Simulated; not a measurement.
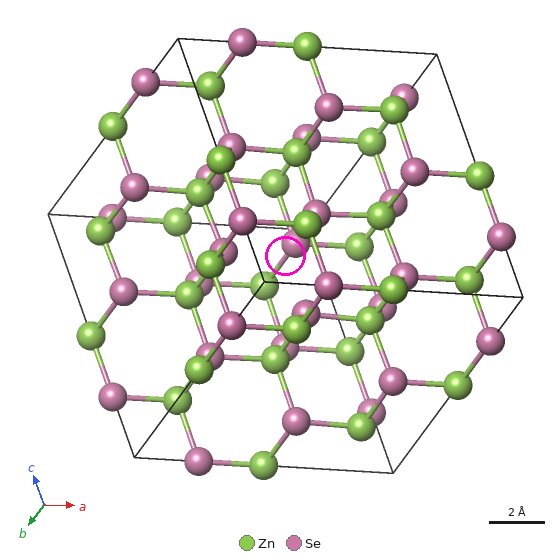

Ball-and-stick drawing of the structure, looking from a general direction. The supercell is drawn as a box. The host is ZnSe, in a cell of 32 sites, and the cell is neutral. A ring marks the defect's site.

**What defect is present?**

A zinc vacancy. Around the empty site lie four Se at about 2.3 Å.

Run with DFT PBEsol, scalar-relativistic, plane waves, PAW and these settings: a basis cut at 420 eV, a 2×2×2 mesh of k-points, Gaussian smearing of 0.02 eV, collinear spins.

**Is a magnetic moment found?**

Yes, a net moment of 2.0 μB per cell in this solution, though bands are partly filled on the k-mesh, so it needn't be a moment of the defect.

The atoms were relaxed in the host's cell with DFT PBEsol, scalar-relativistic, plane waves, PAW.

Cost: the PBEsol relaxation behind this (31 atoms in its input) took 3.3 min of wall time on 8 threads of AMD EPYC 7B13 (Zen 3), with a peak memory of 6.5 GiB. The machine was shared, and the program was a development build.
